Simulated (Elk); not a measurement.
**Single-point calculation, with input and output: Pd (part 1 of 2)**

System: Pd (P6₃/mmc, 2 atoms in the cell).
Method: DFT, LDA (Perdew-Wang), all-electron APW+lo, Dirac cores, scalar-relativistic bands, spin-polarised (Elk 11.2.3 (patched build)).

The structure derives from a Materials Project entry. It belongs to a series of runs on one base structure; here: magnetic structure factors without spin-orbit coupling, Elk.

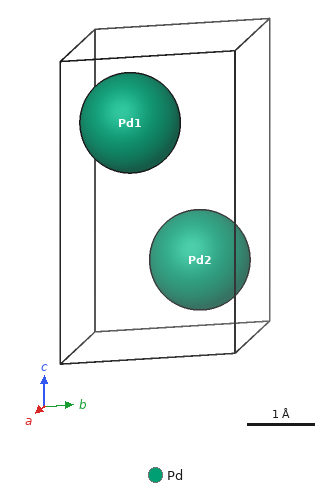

The structure (spheres-only view of the cell of the calculation, seen slightly off an axis; atoms are numbered from 1 in the order of the input).

## The input (elk.in)
```
tasks
  0
  195
  196

xctype
  3

rgkmax
  7.5

gmaxvr
  14.0

lmaxapw
  9

lmaxo
  7

lmaxi
  2

nrmtscf
  1.5

nempty
  14

epspot
  1e-06

epsengy
  1e-05

maxscl
  160

lradstp
  4

swidth
  0.0018375

hmaxvr
  6.0

reducebf
  0.5

spinpol
  .true.

sppath
  './'

avec
  5.26036455926 0.00000000000 0.00000000000
  -2.63018227963 4.55560934148 0.00000000000
  0.00000000000 0.00000000000 8.74734003020

atoms
  1
  'Pd.in'
  2
  0.666666666667 0.333333333333 0.750000000000   0.00000 0.00000 -0.50000
  0.333333333333 0.666666666667 0.250000000000   0.00000 0.00000 -0.50000

ngridk
  12 12 6
```

## Species file Pd.in
```
 'Pd'                                       : spsymb
 'palladium'                                : spname
  -46.0000                                  : spzn
   193991.7927                              : spmass
  0.294884E-06    2.4200    40.2224    500    : rminsp, rmt, rmaxsp, nrmt
  14                                        : nstsp
   1   0   1   2.00000  T                   : nsp, lsp, ksp, occsp, spcore
   2   0   1   2.00000  T
   2   1   1   2.00000  T
   2   1   2   4.00000  T
   3   0   1   2.00000  T
   3   1   1   2.00000  T
   3   1   2   4.00000  T
   3   2   2   4.00000  T
   3   2   3   6.00000  T
   4   0   1   2.00000  F
   4   1   1   2.00000  F
   4   1   2   4.00000  F
   4   2   2   4.00000  F
   4   2   3   6.00000  F
   1                                        : apword
    0.1500   0  F                           : apwe0, apwdm, apwve
   0                                        : nlx
   6                                        : nlorb
   0   2                                    : lorbl, lorbord
    0.1500   0  F                           : lorbe0, lorbdm, lorbve
    0.1500   1  F
   1   2                                    : lorbl, lorbord
    0.1500   0  F                           : lorbe0, lorbdm, lorbve
    0.1500   1  F
   2   2                                    : lorbl, lorbord
    0.1500   0  F                           : lorbe0, lorbdm, lorbve
    0.1500   1  F
   0   2                                    : lorbl, lorbord
    0.1500   0  F                           : lorbe0, lorbdm, lorbve
   -3.1379   0  T
   1   2                                    : lorbl, lorbord
    0.1500   0  F                           : lorbe0, lorbdm, lorbve
   -1.8352   0  T
   2   2                                    : lorbl, lorbord
    0.1500   0  F                           : lorbe0, lorbdm, lorbve
   -0.1522   0  T
```

Command:
```bash
OMP_NUM_THREADS=2 elk
```

## Standard output
```
┌─────────────────────────────────┐
│ Elk code version 11.2.3 started │
└─────────────────────────────────┘

┌──────────────────┐
│ Current task : 0 │
└──────────────────┘

Info(findsymcrys): atomic basis shift (lattice) :
  0.5000000000       0.000000000      0.5000000000
See GEOMETRY.OUT for new atomic positions

┌────────────────────┐
│ Current task : 195 │
└────────────────────┘

Info(sfacrho): density structure factors written to SFACRHO.OUT

 Energy window :   -1100000.000       1100000.000

┌────────────────────┐
│ Current task : 196 │
└────────────────────┘

Info(sfacmag): magnetic structure factors written to SFACMAG_j.OUT
 for magnetic components j =  1
 (this corresponds to the z-component of the magnetisation)

 Energy window :   -1100000.000       1100000.000

┌──────────────────┐
│ Elk code stopped │
└──────────────────┘
```

## INFO.OUT (set-up, first and last loops)
```
┌─────────────────────────┐
│ Elk code version 11.2.3 │
└─────────────────────────┘

All units are atomic (Hartree, Bohr, etc.)

┌─────────────────────────────────────────────────┐
│ Ground-state run starting from atomic densities │
└─────────────────────────────────────────────────┘

Lattice vectors :
   5.260364559       0.000000000       0.000000000
  -2.630182280       4.555609341       0.000000000
   0.000000000       0.000000000       8.747340030

Reciprocal lattice vectors :
   1.194439138      0.6896097576      -0.000000000
   0.000000000       1.379219515       0.000000000
   0.000000000      -0.000000000      0.7182966805

Unit cell volume      :    209.6227079
Brillouin zone volume :    1.183317475

Muffin-tin inner radius fraction :   0.1000000000E-01

Nuclei treated as point charges

Species : 1 (Pd)
 parameters loaded from : Pd.in
 name : palladium
 nuclear charge    :   -46.00000000
 electronic charge :    46.00000000
 atomic mass :    193991.7927
 muffin-tin radius :    2.420000000
 number of radial points in muffin-tin :    749
 inner part over the whole radius :   0.9782781840E-02
 number on inner part of muffin-tin    :    537
 approximate nuclear radius :   0.8586907259E-04
 number of mesh points to nuclear radius :    280
 atomic positions (lattice), magnetic fields (Cartesian) :
  1 :   0.16666667  0.33333333  0.25000000    0.00000000  0.00000000 -0.50000000
  2 :  -0.16666667 -0.33333333 -0.25000000    0.00000000  0.00000000 -0.50000000

Total number of atoms per unit cell :    2
Total muffin-tin volume :    118.7311578
 ratio of muffin-tin to unit cell volume :   0.5664040839

Spin treatment :
 spin-polarised
 global magnetic field (Cartesian) :    0.000000000       0.000000000       0.000000000
 collinear magnetisation in z-direction

Number of Bravais lattice symmetries :   24
Number of crystal symmetries         :   24
Crystal has inversion symmetry
Real symmetric eigensolver will be used

k-point grid :     12    12     6
k-point offset :    0.000000000       0.000000000       0.000000000
k-point set is reduced with full crystal symmetry group
Total number of k-points :       76

Muffin-tin radius times maximum |G+k| :    7.500000000
 using average radius
Maximum |G+k| for APW functions       :    3.099173554
Maximum (1/2)|G+k|²                   :    4.802438358
Maximum |G| for potential and density :    14.00000000
Constant for pseudocharge density :    8
 order of it for each species :   15
 order of it for pair densities of each species (exact exchange by exxq0 0: 16) :   11
Radial integration step length :    4

G-vector grid sizes :     24    24    40
Number of G-vectors :     9729

Maximum angular momentum used for
 APW functions            :    9
 outer part of muffin-tin :    7
 inner part of muffin-tin :    2

Total nuclear charge    :   -92.00000000
Total core charge       :    56.00000000
Total valence charge    :    36.00000000
Total excess charge     :    0.000000000
Total electronic charge :    92.00000000

Effective Wigner radius, rₛ :   0.8163078322

Number of empty states         :     28
Total number of valence states :     94
Total number of core states    :     56

Third-order local-orbitals added for an l without core states : T
Total number of local-orbitals :     36

Exchange-correlation functional :      3     0     0
 Perdew-Wang/Ceperley-Alder, Phys. Rev. B 45, 13244 (1992)
 gradient requirement :    0
 local density approximation (LDA)

Smearing type :    3
 Fermi-Dirac
Smearing width :   0.1837500000E-02
Effective electronic temperature (K) :    580.2366081

Mixing type :    3
 Broyden mixing, J. Phys. A: Math. Gen. 17, L317 (1984)

Kohn-Sham potential initialised from atomic data

┌──────────────────────────────┐
│ Self-consistent loop started │
└──────────────────────────────┘

┌─────────────────┐
│ Loop number : 1 │
└─────────────────┘

Energies :
 Fermi                       :     0.21638299456167
 sum of occupied eigenvalues :     -6031.1398511171
 electron kinetic            :      10510.630813803
 core electron kinetic       :      10178.644335027
 Coulomb                     :     -20317.961420681
 Coulomb potential           :     -16196.921239400
 nuclear-nuclear             :     -1296.1394857622
 electron-nuclear            :     -21886.874976298
 Hartree                     :      2865.0530413800
 Madelung                    :     -12219.500800981
 xc potential                :     -344.73929540551
 xc effective B-field        :    -0.36570444612034E-01
 external B-field            :      0.0000000000000
 exchange                    :     -268.94392247267
 correlation                 :     -8.6844682444591
 electron entropic           :    -0.62975011602116E-03
 total energy                :     -10084.959627345
 (external B-field energy excluded from total)

Charges :
 core                        :    56.00000000
 valence                     :    36.00000000
 interstitial                :    3.584399682
 muffin-tins (core leakage)
  species : 1 (Pd)
   atom 1                    :    44.20780016     ( -0.2306299287E-05)
   atom 2                    :    44.20780016     ( -0.2306299287E-05)
 total in muffin-tins        :    88.41560032
 total calculated charge     :    91.99860068
 total charge                :    92.00000000
 error                       :   0.1399324601E-02

Moments :
 interstitial                :  -0.1384204774
 muffin-tins
  species : 1 (Pd)
   atom 1                    :    1.100314695
   atom 2                    :    1.100314695
 total in muffin-tins        :    2.200629390
 total moment                :    2.062208912

┌─────────────────┐
│ Loop number : 2 │
└─────────────────┘

Energies :
 Fermi                       :     0.21605763263669
 sum of occupied eigenvalues :     -6031.3398701317
 electron kinetic            :      10510.813341771
 core electron kinetic       :      10178.496558789
 Coulomb                     :     -20318.433806794
 Coulomb potential           :     -16196.643299030
 nuclear-nuclear             :     -1296.1394857622
 electron-nuclear            :     -21888.118783454
 Hartree                     :      2865.8244624226
 Madelung                    :     -12220.112157278
 xc potential                :     -345.40508440087
 xc effective B-field        :    -0.35963859131420E-01
 external B-field            :      0.0000000000000
 exchange                    :     -268.97379283429
 correlation                 :     -8.6853742846505
 electron entropic           :    -0.64932317360795E-03
 total energy                :     -10085.280281465
 (external B-field energy excluded from total)

Charges :
 core                        :    56.00000000
 valence                     :    36.00000000
 interstitial                :    3.567292138
 muffin-tins (core leakage)
  species : 1 (Pd)
   atom 1                    :    44.21635393     ( -0.2306366007E-05)
   atom 2                    :    44.21635393     ( -0.2306366007E-05)
 total in muffin-tins        :    88.43270786
 total calculated charge     :    91.99860083
 total charge                :    92.00000000
 error                       :   0.1399174332E-02

Moments :
 interstitial                :  -0.1386696131
 muffin-tins
  species : 1 (Pd)
   atom 1                    :    1.090489627
   atom 2                    :    1.090489627
 total in muffin-tins        :    2.180979254
 total moment                :    2.042309641

RMS change in Kohn-Sham potential (target) :   0.6353880722     (  0.1000000000E-05)
Absolute change in total energy (target)   :   0.3206541199     (  0.1000000000E-04)

[... loops left out ...]

┌──────────────────┐
│ Loop number : 18 │
└──────────────────┘

Energies :
 Fermi                       :     0.27883194178520
 sum of occupied eigenvalues :     -6026.5875857445
 electron kinetic            :      10527.738904717
 core electron kinetic       :      10180.084663803
 Coulomb                     :     -20333.616129883
 Coulomb potential           :     -16184.712001425
 nuclear-nuclear             :     -1296.1394857622
 electron-nuclear            :     -21931.397620916
 Hartree                     :      2893.9209767951
 Madelung                    :     -12241.260129171
 xc potential                :     -369.61150916866
 xc effective B-field        :    -0.29791367929481E-02
 external B-field            :      0.0000000000000
 exchange                    :     -270.05637869506
 correlation                 :     -8.7213805550942
 electron entropic           :    -0.14183667097561E-02
 total energy                :     -10084.656402783
 (external B-field energy excluded from total)

Charges :
 core                        :    56.00000000
 valence                     :    36.00000000
 interstitial                :    2.873633293
 muffin-tins (core leakage)
  species : 1 (Pd)
   atom 1                    :    44.56318335     ( -0.2307979855E-05)
   atom 2                    :    44.56318335     ( -0.2307979855E-05)
 total in muffin-tins        :    89.12636671
 total calculated charge     :    91.99859440
 total charge                :    92.00000000
 error                       :   0.1405596528E-02

Moments :
 interstitial                :   0.7244807731E-02
 muffin-tins
  species : 1 (Pd)
   atom 1                    :  -0.3280304346
   atom 2                    :  -0.3280304346
 total in muffin-tins        :  -0.6560608691
 total moment                :  -0.6488160614
```

Timing: the Elk run behind this (2 atoms in its input) needed 52 s of wall time on 2 threads of Arm Neoverse V1. The host was shared with other jobs.
